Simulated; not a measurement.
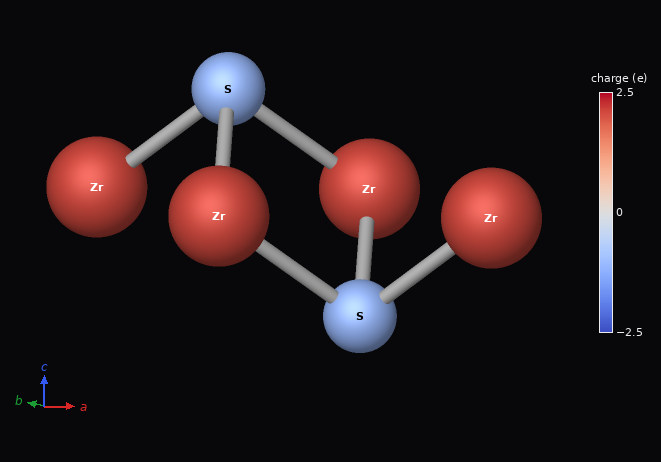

The image is a ball-and-stick drawing of a crystal, viewed from the side at a slight tilt. The cell isn't outlined and the vacuum is left out. The atoms of this ZrS$_{2}$ cell are coloured by their Bader charge.

The numbers come from an electronic-structure code, DFT PBE+D3(BJ), scalar-relativistic, plane waves, PAW, using a cutoff energy of 420 eV, 9×9×1 k-points, Gaussian smearing of 0.02 eV, no spin polarisation.

Q: What do the colours say about charge transfer?

A: Most positive: Zr; most negative: S. Charges: about Zr +2.1 e; S -1.0 e.

Source of the structure: a structure based on an entry of the Crystallography Open Database, from which a slab or single sheet was cut. Earlier steps of the study may have refined or changed the cell and positions. A calculation with the program used it as input.

Time and hardware: the PBE+D3(BJ) single point behind this (3 atoms in its input) took 62 s (wall time) on one thread (processor not recorded). The program was a development build.
